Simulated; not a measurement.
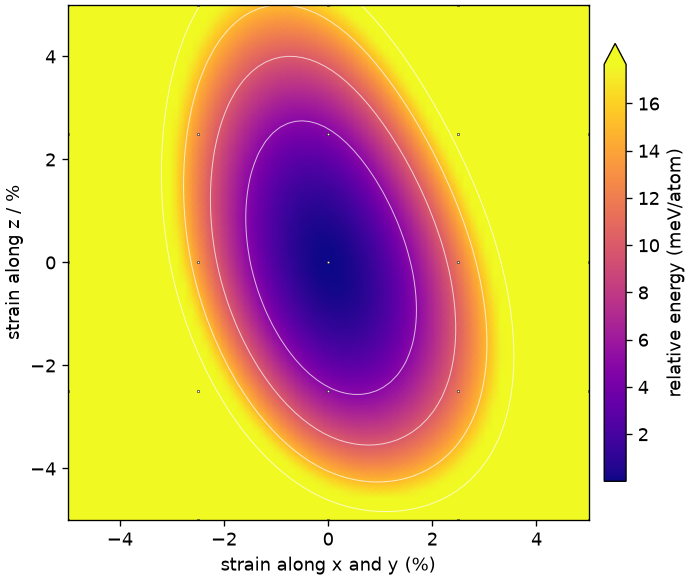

MgSe (Fm-3m, No. 225; 2 atoms in the cell). The cell is strained homogeneously, by one strain along x and y and another along z, with fractional coordinates fixed (x, y and z along the cube axes). The first coordinate is: strain along x and y; the second: strain along z. The scan uses a 5 × 5 grid. Points are written as (first, second). Energies are in meV/atom, from the lowest grid point. The reference cell is the one listed in the database, not relaxed at this level. The calculation used DFT PBEsol, scalar-relativistic, plane waves, PAW. Settings: cutoff 420 eV, k-mesh 8×8×8, gaussian smearing 0.05 eV, no spin polarisation.

Drawn: a smooth colour map with a few white contour lines, dots at the grid points, one colour for all values above the top of the scale. Between grid points the surface is interpolated.

Q: Estimate the clamped-ion elastic constants that this map fixes.

A: With the cell volume of 40.5 Å³, the curvatures of the interpolated surface at its minimum give C₁₁ + C₂₂ + 2C₁₂ ≈ 320 GPa, C₃₃ ≈ 126 GPa and C₁₃ + C₂₃ ≈ 68 GPa (clamped ions, Cartesian axes of the cell). A stretch of 1 % along z with free sides (kept equal in x and y) would change the in-plane lengths by about −0.21 %.
